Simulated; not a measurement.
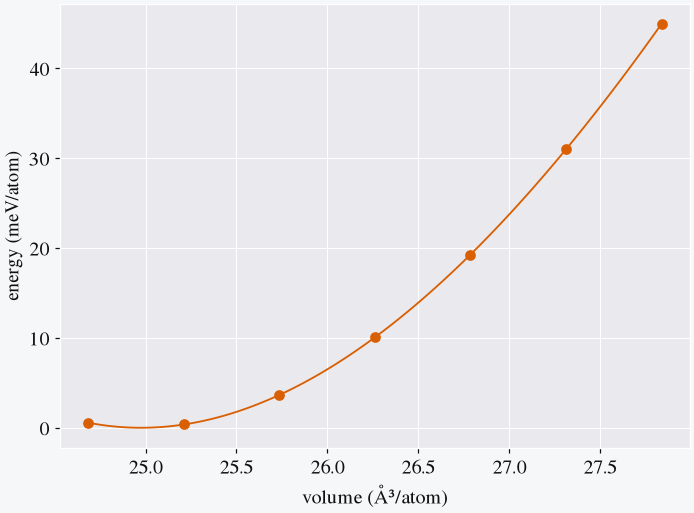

Plotted: energy against volume for MgTe, space group Fm-3m (No. 225).

Starting cell:
```xyz
2
Lattice="0.0000 2.9724 2.9724 2.9724 0.0000 2.9724 2.9724 2.9724 0.0000" Properties=species:S:1:pos:R:3 pbc="T T T"
Te    2.9724    2.9724    2.9724
Mg    0.0000    0.0000    0.0000
```

How it was computed, with an electronic-structure code: plane-wave DFT, no spin polarisation; energies at scaled volumes of the given cell, shape and fractions fixed, counted from the fit's minimum, third-order Birch-Murnaghan fit. Level: LDA.

- k mesh: 8×8×8
- occupations: Fermi–Dirac
- smearing width: 0.05 eV
- potentials: built-in PAW
- wave cutoff: 420 eV
- density cutoff: 1680 eV

This calculation gives: equilibrium volume 24.97 Å³/atom and bulk modulus 53.1 GPa.

Now the level changes from LDA to PBEsol. The second calculation uses k mesh 8×8×8. Predict the effect.

The equilibrium volume rises from 24.97 to 25.75 Å³/atom (+3.1 %) and the bulk modulus falls from 53.1 to 49.9 GPa (−6.0 %).

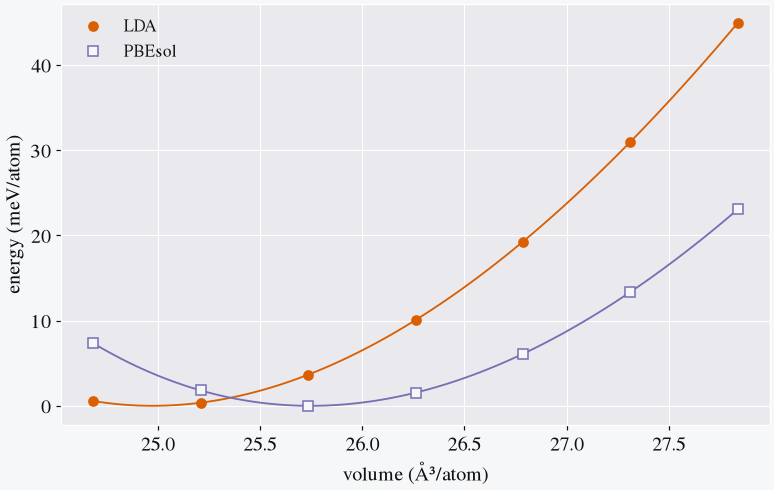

The two results together.

V0 and the bulk modulus come from third-order Birch–Murnaghan fits.

Wall times with 2 atoms in the input: LDA single point (7 runs), 1.1 to 1.5 s each; PBEsol single point (7 runs), 1.3 to 1.8 s each; LDA equation of state, 9.1 s; PBEsol equation of state, 11 s. They ran on 2 threads of Intel Xeon Platinum 8375C (Ice Lake). Each time covers all that its run computed. The hosts were shared, and the program was a development build.
